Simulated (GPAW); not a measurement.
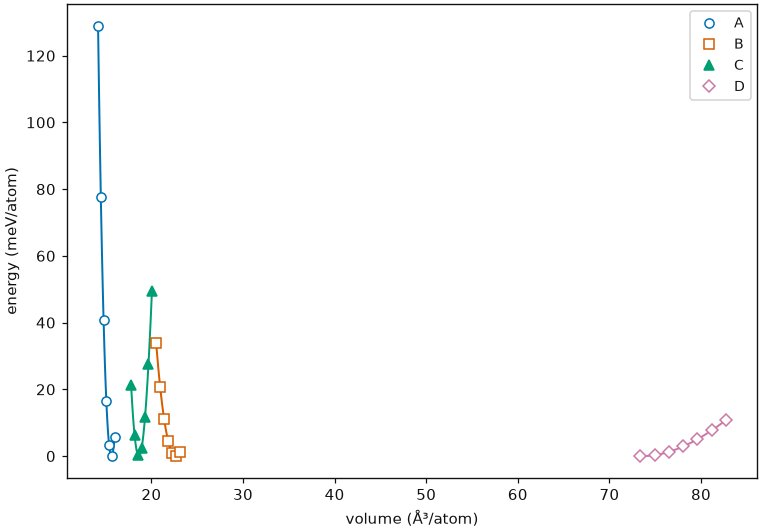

Plotted: energy against volume, with one curve for each element, for Cd, K, Nb and Pt (all in space group Fm-3m (No. 225)). The labels are replaced by letters.

How it was computed, with GPAW 26.7.0: PAW DFT in plane waves, on a grid or in atomic orbitals, no spin polarisation; energies at scaled volumes of the given cell, shape and fractions fixed, counted from the fit's minimum, third-order Birch-Murnaghan fit. Level: PBE.

```csv
setting,value
occupations,Fermi–Dirac
smearing width,0.05 eV
potentials,GPAW PAW data sets (gpaw data 1.2.1)
wave cutoff,600 eV
```

### Which letter stands for which compound?

A: Pt; B: Cd; C: Nb; D: K.

Keep in mind: the fit and the printed pressures may not fully agree, or the minimum may lie near the end of the range (K); spin-orbit coupling left out, heavy elements (Pt).

Timing: 4 timed runs behind this (PBE equation of state) took 57 to 86 s of wall time each, on one thread of various Arm Neoverse and Intel Xeon processors. The hosts were shared, so the times are rough.
